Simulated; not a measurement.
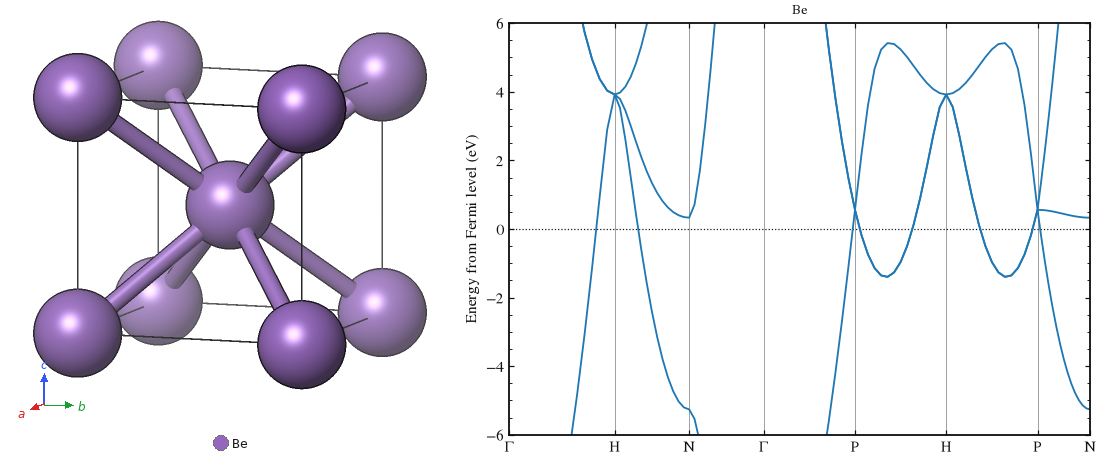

What does this figure show?

Band structure of Be, space group Im-3m (No. 229), 1 atom in the cell, beside the structure. DFT, PBE, all-electron LAPW, scalar-relativistic, no spin polarisation, 23×23×23 k mesh, Fermi-Dirac smearing of 0.03 eV. Energies are counted from the Fermi level. The path runs straight from each named point to the next.

A metal: 2 bands cross the Fermi level along this path. Bands cross the Fermi level on Γ–H, H–N, Γ–P, P–H, H–P and P–N, and not on N–Γ. At N the nearest levels lie 5.26 eV below and 0.33 eV above the Fermi level.

Run time: the run behind this took 6.2 s of wall time on one thread of Arm Neoverse V2, with a peak memory of 0.24 GiB. The host was shared, and the program was a development build.
